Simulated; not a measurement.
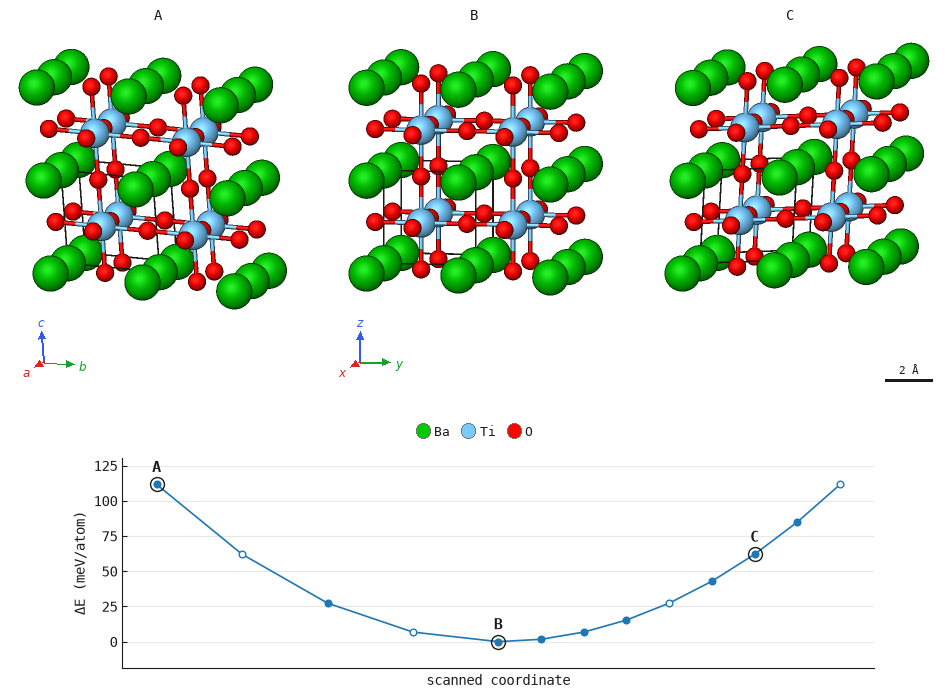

A scan of a crystal of BaTiO$_{3}$ (Pm-3m) along one coordinate. x, y and z are the Cartesian axes of the input. Hollow markers are points alike by symmetry, not computed again. A ball-and-stick model of the cell of the calculation, repeated 2 × 2 × 2 with one cell outlined, seen slightly off an axis.

Theory: DFT PBE, scalar-relativistic, plane waves, PAW. (plane-wave cutoff 420 eV; k-point mesh 8 × 8 × 8; occupations gaussian; smearing width 0.05 eV; no spin polarisation). Energies (free energies at the smearing named) are counted from the relaxed crystal.

Question: Which coordinate changes from frame to frame?

Answer: The cell is strained in shear in the yz plane, with the atoms kept at their fractional coordinates. In the frames the strain is −0.15 (A), 0.00 (B), 0.1125 (C). The lowest computed point lies at the strain 0.00 (0.0 meV/atom). The distortion takes the space group from Pm-3m to Cmmm. At the strain −0.15 the cell of the drawing goes b 4.019 → 4.031 Å, c 4.019 → 4.031 Å, α 90.0° → 98.6°.

Time and hardware: 9 of the runs behind this (PBE single point; inputs of 5 atoms) took 13 to 33 s of wall time each (median 20 s), on one thread of AMD EPYC 7R43 (Zen 3). The hosts were shared with other jobs. The program was a development build.
